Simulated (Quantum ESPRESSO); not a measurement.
## Single-point calculation, with input and output: SiC

SiC (F-43m, 2 atoms in the cell), computed with Kohn-Sham DFT of a periodic cell, PBEsol, GBRV 1.5 PBEsol, no spin polarisation (Quantum ESPRESSO 7.5).

The structure derives from an entry of the Crystallography Open Database. The volume is scaled by 0.96.

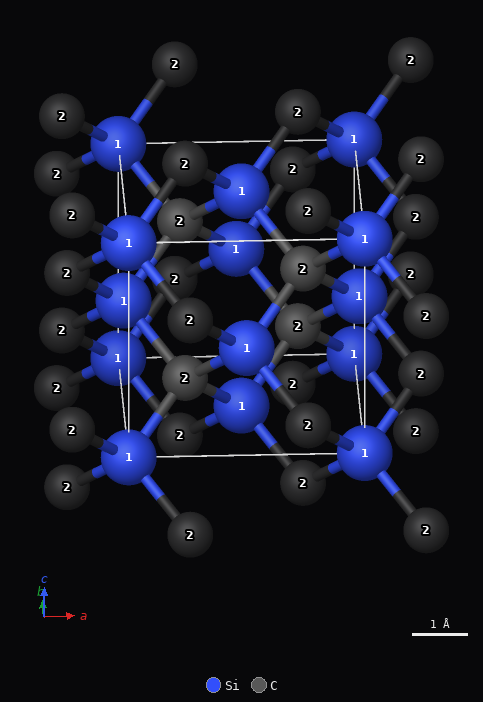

Figure 1. The structure as given in the input (ball-and-stick view of the cell 4 times as large as that of the calculation, set on its symmetry axes, seen at an oblique angle; neighbours outside the cell are drawn fainter; atoms are numbered from 1 in the order of the input).

Results in brief

```tsv
quantity	value
outcome	converged
space group (tolerance 0.01 Å)	F-43m (216)
electrons treated	8
free energy	−286.7012 eV
Fermi energy	10.545 eV
gap on the k-point mesh	1.21 eV
pressure	9.52 GPa
largest force (length of the vector)	under 0.001 eV/Å
hardware	1 thread of Arm Neoverse V1, 24 GiB of memory available, shared host
wall time	5.4 s
peak memory	0.09 GiB
```

Remarks

The cell is under a pressure of 9.5 GPa at this level, so it is not at its equilibrium volume.

Input file
```
&CONTROL
  calculation = 'scf'
  prefix = 'pwscf'
  outdir = './tmp'
  pseudo_dir = './pseudo'
  tprnfor = .true.
  tstress = .true.
  disk_io = 'nowf'
/
&SYSTEM
  ibrav = 0
  nat = 2
  ntyp = 2
  ecutwfc = 45
  ecutrho = 360
  nbnd = 9
  occupations = 'smearing'
  smearing = 'fd'
  degauss = 0.00367493
/
&ELECTRONS
  conv_thr = 4d-10
  electron_maxstep = 120
  mixing_beta = 0.5
/
ATOMIC_SPECIES
Si    28.0850 si_pbesol_v1.uspp.F.UPF
C     12.0110 c_pbesol_v1.2.uspp.F.UPF
CELL_PARAMETERS angstrom
   0.0000000000    2.1495504440    2.1495504440
   2.1495504440    0.0000000000    2.1495504440
   2.1495504440    2.1495504440    0.0000000000
ATOMIC_POSITIONS crystal
Si     0.0000000000    0.0000000000    0.0000000000
C      0.7500000000    0.7500000000    0.7500000000
K_POINTS automatic
10 10 10 0 0 0
```

Launch command:
```bash
OMP_NUM_THREADS=1 pw.x -in pw.in > pw.out
```

What the program printed
```
This program is part of the open-source Quantum ESPRESSO suite
     for quantum simulation of materials; please cite
         "P. Giannozzi et al., J. Phys.:Condens. Matter 21 395502 (2009);
         "P. Giannozzi et al., J. Phys.:Condens. Matter 29 465901 (2017);
         "P. Giannozzi et al., J. Chem. Phys. 152 154105 (2020);
          URL
     in publications or presentations arising from this work. More details at

     Message from routine setup:
     using ibrav=0 with symmetry is DISCOURAGED, use correct ibrav instead

     G-vector sticks info
     --------------------
     sticks:   dense  smooth     PW     G-vecs:    dense   smooth      PW
     Sum         823     421    139                15473     5577    1037

     Using Slab Decomposition

     bravais-lattice index     =            0
     lattice parameter (alat)  =       5.7446  a.u.
     unit-cell volume          =     134.0508 (a.u.)^3
     number of atoms/cell      =            2
     number of atomic types    =            2
     number of electrons       =         8.00
     number of Kohn-Sham states=            9
     kinetic-energy cutoff     =      45.0000  Ry
     charge density cutoff     =     360.0000  Ry
     scf convergence threshold =      4.0E-10
     mixing beta               =       0.5000
     number of iterations used =            8  plain     mixing
     Exchange-correlation= SLA  PW   PSX  PSC
                           (   1   4  10   8   0   0   0)

     celldm(1)=   5.744623  celldm(2)=   0.000000  celldm(3)=   0.000000
     celldm(4)=   0.000000  celldm(5)=   0.000000  celldm(6)=   0.000000

     crystal axes: (cart. coord. in units of alat)
               a(1) = (   0.000000   0.707107   0.707107 )
               a(2) = (   0.707107   0.000000   0.707107 )
               a(3) = (   0.707107   0.707107   0.000000 )

     reciprocal axes: (cart. coord. in units 2 pi/alat)
               b(1) = ( -0.707107  0.707107  0.707107 )
               b(2) = (  0.707107 -0.707107  0.707107 )
               b(3) = (  0.707107  0.707107 -0.707107 )

     PseudoPot. # 1 for Si read from file:
     si_pbesol_v1.uspp.F.UPF
     Pseudo is Ultrasoft + core correction, Zval =  4.0
     Generated by new atomic code, or converted to UPF format
     Using radial grid of  899 points,  6 beta functions with:
                l(1) =   0
                l(2) =   0
                l(3) =   1
                l(4) =   1
                l(5) =   2
                l(6) =   2
     Q(r) pseudized with  8 coefficients,  rinner =    0.900   0.900   0.900
                                                       0.900   0.900

     PseudoPot. # 2 for C  read from file:
     c_pbesol_v1.2.uspp.F.UPF
     Pseudo is Ultrasoft + core correction, Zval =  4.0
     Generated by new atomic code, or converted to UPF format
     Using radial grid of  721 points,  4 beta functions with:
                l(1) =   0
                l(2) =   0
                l(3) =   1
                l(4) =   1
     Q(r) pseudized with  8 coefficients,  rinner =    1.100   1.100   1.100

     atomic species   valence    mass     pseudopotential
     Si                4.00    28.08500     Si( 1.00)
     C                 4.00    12.01100     C ( 1.00)

     24 Sym. Ops. (no inversion) found

   Cartesian axes

     site n.     atom                  positions (alat units)
         1        Si     tau(   1) = (   0.0000000   0.0000000   0.0000000  )
         2        C      tau(   2) = (   1.0606602   1.0606602   1.0606602  )

     number of k points=    47  Fermi-Dirac smearing, width (Ry)=  0.0037
                       cart. coord. in units 2pi/alat
        k(    1) = (   0.0000000   0.0000000   0.0000000), wk =   0.0020000
        k(    2) = (   0.0707107   0.0707107  -0.0707107), wk =   0.0160000
        k(    3) = (   0.1414214   0.1414214  -0.1414214), wk =   0.0160000
        k(    4) = (   0.2121320   0.2121320  -0.2121320), wk =   0.0160000
        k(    5) = (   0.2828427   0.2828427  -0.2828427), wk =   0.0160000
        k(    6) = (  -0.3535534  -0.3535534   0.3535534), wk =   0.0080000
        k(    7) = (   0.1414214  -0.0000000   0.0000000), wk =   0.0120000
        k(    8) = (   0.2121320   0.0707107  -0.0707107), wk =   0.0480000
        k(    9) = (   0.2828427   0.1414214  -0.1414214), wk =   0.0480000
        k(   10) = (   0.3535534   0.2121320  -0.2121320), wk =   0.0480000
        k(   11) = (  -0.2828427  -0.4242641   0.4242641), wk =   0.0480000
        k(   12) = (  -0.2121320  -0.3535534   0.3535534), wk =   0.0480000
        k(   13) = (  -0.1414214  -0.2828427   0.2828427), wk =   0.0480000
        k(   14) = (  -0.0707107  -0.2121320   0.2121320), wk =   0.0480000
        k(   15) = (   0.0000000  -0.1414214   0.1414214), wk =   0.0240000
        k(   16) = (   0.2828427  -0.0000000   0.0000000), wk =   0.0120000
        k(   17) = (   0.3535534   0.0707107  -0.0707107), wk =   0.0480000
        k(   18) = (   0.4242641   0.1414214  -0.1414214), wk =   0.0480000
        k(   19) = (  -0.2121320  -0.4949747   0.4949747), wk =   0.0480000
        k(   20) = (  -0.1414214  -0.4242641   0.4242641), wk =   0.0480000
        k(   21) = (  -0.0707107  -0.3535534   0.3535534), wk =   0.0480000
        k(   22) = (   0.0000000  -0.2828427   0.2828427), wk =   0.0240000
        k(   23) = (   0.4242641   0.0000000  -0.0000000), wk =   0.0120000
        k(   24) = (   0.4949747   0.0707107  -0.0707107), wk =   0.0480000
        k(   25) = (  -0.1414214  -0.5656854   0.5656854), wk =   0.0480000
        k(   26) = (  -0.0707107  -0.4949747   0.4949747), wk =   0.0480000
        k(   27) = (  -0.0000000  -0.4242641   0.4242641), wk =   0.0240000
        k(   28) = (   0.5656854  -0.0000000   0.0000000), wk =   0.0120000
        k(   29) = (  -0.0707107  -0.6363961   0.6363961), wk =   0.0480000
        k(   30) = (   0.0000000  -0.5656854   0.5656854), wk =   0.0240000
        k(   31) = (  -0.7071068   0.0000000   0.0000000), wk =   0.0060000
        k(   32) = (   0.2828427   0.1414214   0.0000000), wk =   0.0480000
        k(   33) = (   0.3535534   0.2121320  -0.0707107), wk =   0.0960000
        k(   34) = (  -0.2828427  -0.4242641   0.5656854), wk =   0.0960000
        k(   35) = (  -0.2121320  -0.3535534   0.4949747), wk =   0.0480000
        k(   36) = (   0.4242641   0.1414214  -0.0000000), wk =   0.0480000
        k(   37) = (  -0.2121320  -0.4949747   0.6363961), wk =   0.0960000
        k(   38) = (  -0.1414214  -0.4242641   0.5656854), wk =   0.0960000
        k(   39) = (  -0.0707107  -0.3535534   0.4949747), wk =   0.0960000
        k(   40) = (   0.0000000  -0.2828427   0.4242641), wk =   0.0480000
        k(   41) = (  -0.1414214  -0.5656854   0.7071068), wk =   0.0480000
        k(   42) = (  -0.0707107  -0.4949747   0.6363961), wk =   0.0960000
        k(   43) = (   0.0000000  -0.4242641   0.5656854), wk =   0.0480000
        k(   44) = (  -0.7071068   0.1414214   0.0000000), wk =   0.0240000
        k(   45) = (  -0.1414214  -0.4242641   0.7071068), wk =   0.0480000
        k(   46) = (  -0.0707107  -0.3535534   0.6363961), wk =   0.0480000
        k(   47) = (  -0.7071068   0.2828427   0.0000000), wk =   0.0240000

     Dense  grid:    15473 G-vectors     FFT dimensions: (  36,  36,  36)

     Smooth grid:     5577 G-vectors     FFT dimensions: (  25,  25,  25)

     Initial potential from superposition of free atoms

     starting charge       7.9993, renormalised to       8.0000
     Starting wfcs are    8 randomized atomic wfcs +    1 random wfcs

     Self-consistent Calculation

     iteration #  1     ecut=    45.00 Ry     beta= 0.50
     Davidson diagonalization with overlap
     ethr =  1.00E-02,  avg # of iterations =  5.0

     total energy              =     -20.96691790 Ry
     estimated scf accuracy    <       0.44490621 Ry

     iteration #  2     ecut=    45.00 Ry     beta= 0.50
     Davidson diagonalization with overlap
     ethr =  5.56E-03,  avg # of iterations =  1.6

     total energy              =     -21.06954134 Ry
     estimated scf accuracy    <       0.02000266 Ry

     iteration #  3     ecut=    45.00 Ry     beta= 0.50
     Davidson diagonalization with overlap
     ethr =  2.50E-04,  avg # of iterations =  2.1

     total energy              =     -21.07192069 Ry
     estimated scf accuracy    <       0.00259781 Ry

     iteration #  4     ecut=    45.00 Ry     beta= 0.50
     Davidson diagonalization with overlap
     ethr =  3.25E-05,  avg # of iterations =  2.4

     total energy              =     -21.07208987 Ry
     estimated scf accuracy    <       0.00010683 Ry

     iteration #  5     ecut=    45.00 Ry     beta= 0.50
     Davidson diagonalization with overlap
     ethr =  1.34E-06,  avg # of iterations =  4.1

     total energy              =     -21.07215172 Ry
     estimated scf accuracy    <       0.00000416 Ry

     iteration #  6     ecut=    45.00 Ry     beta= 0.50
     Davidson diagonalization with overlap
     ethr =  5.19E-08,  avg # of iterations =  1.9

     total energy              =     -21.07215287 Ry
     estimated scf accuracy    <       0.00000004 Ry

     iteration #  7     ecut=    45.00 Ry     beta= 0.50
     Davidson diagonalization with overlap
     ethr =  4.82E-10,  avg # of iterations =  3.0

     total energy              =     -21.07215290 Ry
     estimated scf accuracy    <       0.00000003 Ry

     iteration #  8     ecut=    45.00 Ry     beta= 0.50
     Davidson diagonalization with overlap
     ethr =  3.25E-10,  avg # of iterations =  1.9

     End of self-consistent calculation

          k = 0.0000 0.0000 0.0000 (   701 PWs)   bands (ev):

    -5.8248   9.9213   9.9213   9.9213  16.5852  17.4438  17.4438  17.4438
    24.6074

          k = 0.0707 0.0707-0.0707 (   685 PWs)   bands (ev):

    -5.6223   8.9005   9.7853   9.7853  16.7655  17.6941  17.6941  17.7904
    23.6050

          k = 0.1414 0.1414-0.1414 (   667 PWs)   bands (ev):

    -5.0231   6.7314   9.4733   9.4733  16.4205  18.0425  18.0425  19.0197
    22.9248

          k = 0.2121 0.2121-0.2121 (   682 PWs)   bands (ev):

    -4.0608   4.3464   9.1524   9.1524  16.0137  17.8409  17.8409  19.9041
    23.8163

          k = 0.2828 0.2828-0.2828 (   679 PWs)   bands (ev):

    -2.8566   2.2067   8.9309   8.9309  15.7522  17.4127  17.4127  20.0909
    25.9389

          k =-0.3536-0.3536 0.3536 (   700 PWs)   bands (ev):

    -2.0659   1.0930   8.8533   8.8533  15.6655  17.2285  17.2285  20.0619
    26.4315

          k = 0.1414-0.0000 0.0000 (   677 PWs)   bands (ev):

    -5.5548   9.1805   9.4316   9.4316  16.5923  17.3638  18.1724  18.1724
    22.1284

          k = 0.2121 0.0707-0.0707 (   679 PWs)   bands (ev):

    -5.0876   7.4820   8.9889   9.2949  16.2158  17.7014  18.7457  18.8061
    21.4631

          k = 0.2828 0.1414-0.1414 (   671 PWs)   bands (ev):

    -4.2438   5.2114   8.6429   8.9213  15.9223  17.8045  18.8617  19.0908
    22.4236

          k = 0.3536 0.2121-0.2121 (   691 PWs)   bands (ev):

    -3.1009   2.9970   8.4653   8.4879  15.6663  17.3440  18.3643  20.2199
    23.5902

          k =-0.2828-0.4243 0.4243 (   685 PWs)   bands (ev):

    -2.0282   1.4077   8.0917   8.5491  15.6565  17.0607  17.8882  20.8559
    25.0897

          k =-0.2121-0.3536 0.3536 (   680 PWs)   bands (ev):

    -2.3183   1.8042   7.8941   8.8039  15.9374  17.0762  17.7086  20.8540
    25.2817

          k =-0.1414-0.2828 0.2828 (   678 PWs)   bands (ev):

    -3.5063   3.7062   7.9272   9.1892  16.3661  17.4654  17.8435  20.2444
    23.0099

          k =-0.0707-0.2121 0.2121 (   675 PWs)   bands (ev):

    -4.5651   5.9657   8.2250   9.5933  16.8041  17.9201  17.9931  19.2601
    21.7376

          k = 0.0000-0.1414 0.1414 (   680 PWs)   bands (ev):

    -5.2874   7.9503   8.8888   9.8465  17.0810  17.5028  17.7584  18.7659
    22.1073

          k = 0.2828-0.0000 0.0000 (   681 PWs)   bands (ev):

    -4.7553   7.5492   8.4253   8.4253  14.9784  17.1725  19.8470  19.8470
    21.0231

          k = 0.3536 0.0707-0.0707 (   680 PWs)   bands (ev):

    -4.0422   5.9568   7.9774   7.9973  14.4199  16.8427  19.9262  20.4194
    22.4316

          k = 0.4243 0.1414-0.1414 (   682 PWs)   bands (ev):

    -3.0030   3.9640   7.2598   7.8070  14.2283  17.6333  19.7964  20.1504
    23.6892

          k =-0.2121-0.4950 0.4950 (   685 PWs)   bands (ev):

    -1.8562   2.2247   6.5595   7.8857  14.2918  18.3725  19.5734  20.5662
    24.0515

          k =-0.1414-0.4243 0.4243 (   687 PWs)   bands (ev):

    -1.5964   1.8895   6.0940   8.2158  14.7369  18.4373  19.1110  21.4478
    24.4595

          k =-0.0707-0.3536 0.3536 (   681 PWs)   bands (ev):

    -2.6268   3.3557   5.9926   8.7271  15.5579  18.4287  18.8370  20.5329
    22.8127

          k = 0.0000-0.2828 0.2828 (   670 PWs)   bands (ev):

    -3.7389   5.0407   6.5889   9.2701  16.5996  18.1980  18.4916  19.3536
    21.5280

          k = 0.4243 0.0000-0.0000 (   689 PWs)   bands (ev):

    -3.4653   5.5517   7.4779   7.4779  13.0481  15.5732  21.7863  21.7863
    22.7362

          k = 0.4950 0.0707-0.0707 (   683 PWs)   bands (ev):

    -2.5571   4.2867   6.6533   7.2080  12.7156  15.6023  21.9109  22.1642
    24.0769

          k =-0.1414-0.5657 0.5657 (   688 PWs)   bands (ev):

    -1.4736   2.9911   5.4025   7.2309  12.9628  16.9718  21.7137  21.7261
    24.4089

          k =-0.0707-0.4950 0.4950 (   691 PWs)   bands (ev):

    -0.8781   2.3999   4.4844   7.5418  13.4922  18.8073  21.0372  21.7205
    23.5217

          k =-0.0000-0.4243 0.4243 (   684 PWs)   bands (ev):

    -1.5653   3.0494   4.4516   8.0863  14.3707  19.5400  20.1206  21.1093
    23.6097

          k = 0.5657-0.0000 0.0000 (   684 PWs)   bands (ev):

    -1.8047   3.3889   6.8472   6.8472  11.6216  14.5839  23.5292  23.5292
    24.4423

          k =-0.0707-0.6364 0.6364 (   689 PWs)   bands (ev):

    -0.9177   2.4889   5.9391   6.7846  11.8023  14.9954  23.6080  23.6400
    24.7838

          k = 0.0000-0.5657 0.5657 (   688 PWs)   bands (ev):

    -0.4795   2.3567   4.5555   7.0285  12.5388  16.7331  22.7130  23.2452
    23.7987

          k =-0.7071 0.0000 0.0000 (   692 PWs)   bands (ev):

    -0.5603   1.9512   6.6287   6.6287  11.1287  14.2639  24.3363  24.3363
    25.1464

          k = 0.2828 0.1414 0.0000 (   677 PWs)   bands (ev):

    -4.4970   6.4426   7.7980   9.1383  15.8495  17.8686  18.6478  19.3852
    21.7297

          k = 0.3536 0.2121-0.0707 (   685 PWs)   bands (ev):

    -3.5516   4.5874   7.1019   8.7183  15.6694  17.8515  18.8133  19.6942
    22.6521

          k =-0.2828-0.4243 0.5657 (   683 PWs)   bands (ev):

    -2.3791   2.6281   6.8806   8.2459  15.4578  17.3189  19.4019  20.4561
    23.7780

          k =-0.2121-0.3536 0.4950 (   684 PWs)   bands (ev):

    -1.6247   1.5866   6.8454   8.0367  15.3810  17.0979  19.3464  21.3289
    24.3237

          k = 0.4243 0.1414-0.0000 (   680 PWs)   bands (ev):

    -3.2281   4.9606   6.7892   7.7241  14.0273  16.6040  19.9230  21.5548
    23.2373

          k =-0.2121-0.4950 0.6364 (   680 PWs)   bands (ev):

    -2.1455   3.5067   5.9766   7.2128  14.1868  17.5273  19.4940  21.8555
    23.9582

          k =-0.1414-0.4243 0.5657 (   681 PWs)   bands (ev):

    -1.1834   2.2805   5.3961   7.1306  14.4831  18.2389  20.1057  21.6372
    23.4910

          k =-0.0707-0.3536 0.4950 (   687 PWs)   bands (ev):

    -1.4571   2.6384   5.0985   7.5047  14.9716  18.1118  20.4769  21.1136
    23.4142

          k = 0.0000-0.2828 0.4243 (   684 PWs)   bands (ev):

    -2.5490   3.8909   5.5149   8.1365  15.5135  18.0190  19.0106  20.8008
    23.0486

          k =-0.1414-0.5657 0.7071 (   683 PWs)   bands (ev):

    -1.6202   3.3436   6.1319   6.4678  12.7725  15.7280  21.6373  23.5058
    24.3521

          k =-0.0707-0.4950 0.6364 (   686 PWs)   bands (ev):

    -0.7190   2.6494   4.8625   6.3757  13.4345  17.0935  21.0671  23.1868
    23.9608

          k = 0.0000-0.4243 0.5657 (   689 PWs)   bands (ev):

    -0.6585   2.7255   4.0794   6.7960  14.1556  18.7587  20.7186  21.5698
    23.4691

          k =-0.7071 0.1414 0.0000 (   678 PWs)   bands (ev):

    -0.4761   2.1704   5.9509   5.9744  12.3565  15.4394  22.8491  24.1810
    24.4092

          k =-0.1414-0.4243 0.7071 (   696 PWs)   bands (ev):

    -1.1443   3.0748   4.8826   6.3026  14.8097  18.3461  18.9890  22.5045
    23.7395

          k =-0.0707-0.3536 0.6364 (   690 PWs)   bands (ev):

    -0.5759   2.7025   4.5390   5.8945  15.0437  18.6234  20.0945  20.8520
    23.9602

          k =-0.7071 0.2828 0.0000 (   692 PWs)   bands (ev):

    -0.3260   2.6851   4.8984   5.1347  14.5733  18.1500  20.2173  21.4034
    24.5371

     the Fermi energy is    10.5454 ev

!    total energy              =     -21.07215290 Ry
     estimated scf accuracy    <          1.0E-10 Ry
     smearing contrib. (-TS)   =      -0.00000001 Ry
     internal energy E=F+TS    =     -21.07215290 Ry

     The total energy is F=E-TS. E is the sum of the following terms:
     one-electron contribution =       5.99184415 Ry
     hartree contribution      =       2.26594332 Ry
     xc contribution           =      -8.11195389 Ry
     ewald contribution        =     -21.21798647 Ry

     convergence has been achieved in   8 iterations

     Forces acting on atoms (cartesian axes, Ry/au):

     atom    1 type  1   force =     0.00000000    0.00000000    0.00000000
     atom    2 type  2   force =     0.00000000    0.00000000    0.00000000

     Total force =     0.000000     Total SCF correction =     0.000000

     Computing stress (Cartesian axis) and pressure

          total   stress  (Ry/bohr**3)                   (kbar)     P=       95.16
   0.00064690   0.00000000   0.00000000           95.16        0.00        0.00
   0.00000000   0.00064690   0.00000000            0.00       95.16        0.00
   0.00000000   0.00000000   0.00064690            0.00        0.00       95.16

=------------------------------------------------------------------------------=
   JOB DONE.
=------------------------------------------------------------------------------=
```

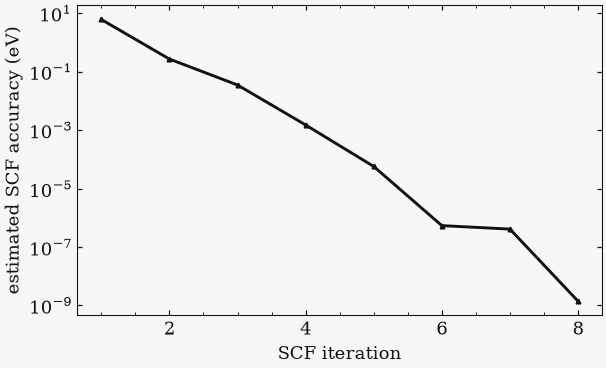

Figure 2. Convergence of the self-consistent field: estimated SCF accuracy against the iteration. The field takes 8 iterations in all.
